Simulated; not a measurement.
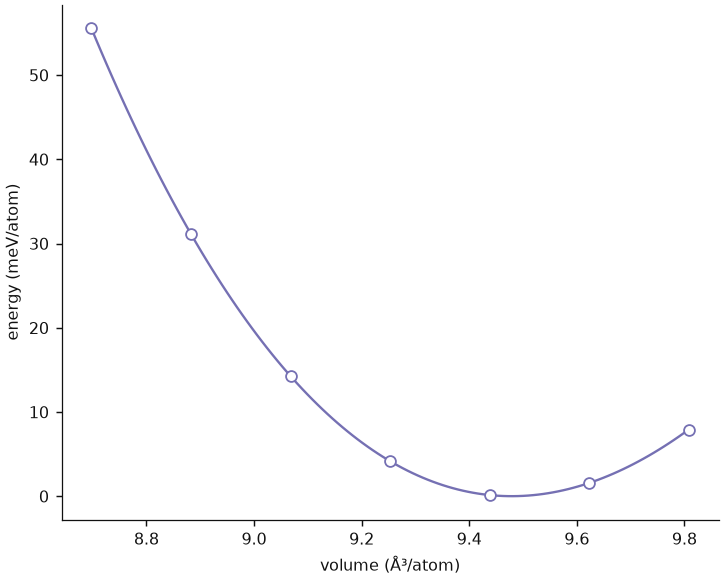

Plotted: energy against volume for MnO₂, space group P4_2/mnm (No. 136).

Starting cell:
```yaml
crystal:
  lattice:
    - [4.40042, 0.00000, 0.00000]
    - [0.00000, 4.40042, 0.00000]
    - [0.00000, 0.00000, 2.86708]
  atoms:
    - { symbol: Mn, position: [0.50000, 0.50000, 0.50000] }
    - { symbol: Mn, position: [0.00000, 0.00000, 0.00000] }
    - { symbol: O, position: [0.80492, 0.19508, 0.50000] }
    - { symbol: O, position: [0.69508, 0.69508, 0.00000] }
    - { symbol: O, position: [0.19508, 0.80492, 0.50000] }
    - { symbol: O, position: [0.30492, 0.30492, 0.00000] }
```

Calculation: plane-wave DFT, collinear spins; energies at scaled volumes of the given cell, shape and fractions fixed, counted from the fit's minimum, third-order Birch-Murnaghan fit. Level: PBE, collinear spin.

k mesh 6×6×9; occupations Fermi–Dirac; smearing width 0.05 eV; potentials built-in PAW; wave cutoff 420 eV; density cutoff 1680 eV.

From this curve and the settings, what does the calculation give for the pressure at the same points?

The pressure falls from 24.66 GPa at volume 8.6977 Å³/atom to −7.43 GPa at 9.8080 Å³/atom, and changes sign near 9.48 Å³/atom.

```
volume (Å³/atom)  pressure (GPa)
          8.6977           24.66
          8.8827           17.78
          9.0678           11.58
          9.2529            6.02
          9.4379            1.03
          9.6230           -3.44
          9.8080           -7.43
```

Note: a known weakness of the program can leave such a cell on a higher state; the atomic fractions, and in a volume scan the shape, are frozen while scaling, which makes layered, chain and framework solids too stiff.

Time and hardware: the PBE equation of state behind this (6 atoms in its input) took 1.8 min of wall time on 2 threads of Intel Xeon Platinum 8259CL (Skylake/Cascade Lake). The host was shared, and the program was a development build.
